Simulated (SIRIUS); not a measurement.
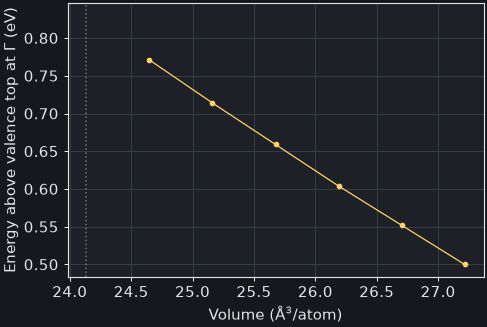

Lowest conduction level at Γ, counted from the valence-band top at Γ. One run is left out (dotted line).

System: ZnCdSe$_{2}$, space group P-4m2 (No. 115), 4 atoms in the cell. The cell is scaled at fixed shape and fractional positions. At 25.68 Å³/atom, a = 4.150 Å, c = 5.962 Å (tetragonal axes). Level of theory: PBEsol, all-electron FP-LAPW, no spin polarisation, no spin-orbit coupling, 7×7×5 k mesh; code SIRIUS.

| volume | Γ (eV) |
| --- | --- |
| 24.65 Å³/atom | 0.77 |
| 25.16 Å³/atom | 0.71 |
| 25.68 Å³/atom | 0.66 |
| 26.19 Å³/atom | 0.60 |
| 26.70 Å³/atom | 0.55 |
| 27.22 Å³/atom | 0.50 |

Question: What does the missing run, at 24.14 Å³/atom, give?

Answer: A fit through the other points against the logarithm of the volume gives 0.83 eV at Γ (a straight line). The run itself gives 0.83 eV, within 0.01 eV of the estimate.

Spin-orbit coupling is left out, which matters for Se. LDA, GGA and most meta-GGA functionals understate gaps. The cell comes from a database of computed structures, and whether it is the stable form of this composition wasn't checked.

Time and hardware: 7 timed runs behind this (PBEsol equation of state; inputs of 4 atoms) took 2.9 to 3.4 min of wall time each (median 3.1 min), on 2 threads of Arm Neoverse V2. The hosts were shared with other jobs, which can slow a run.
